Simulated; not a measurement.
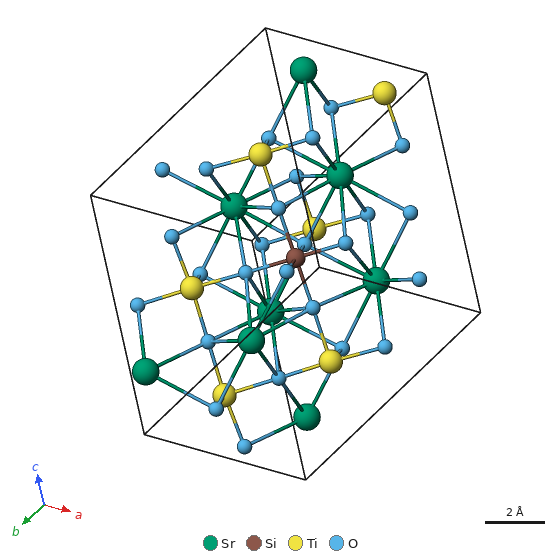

Ball-and-stick drawing of the structure, looking from a general direction. The wireframe shows the supercell. The host is SrTiO₃, in a cell of 35 sites, and the cell is neutral.

> Where does the cell differ from the host, and how?

Silicon on a titanium site (a substitutional impurity). It is bonded to six O in an octahedral arrangement at about 1.8 Å.

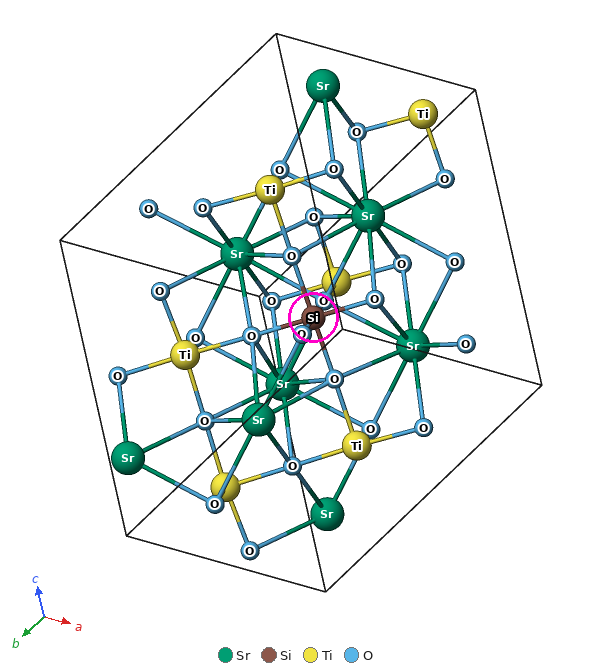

The same cell with a ring at the defect's site.

The atoms were relaxed in the host's cell with the program, DFT PBEsol, scalar-relativistic, plane waves, PAW.

A run of the PBEsol relaxation behind this (35 atoms in its input) took 37 s on 8 threads of Arm Neoverse V2, with a peak memory of 2.1 GiB. The machine was shared with other jobs. The program was a development build.
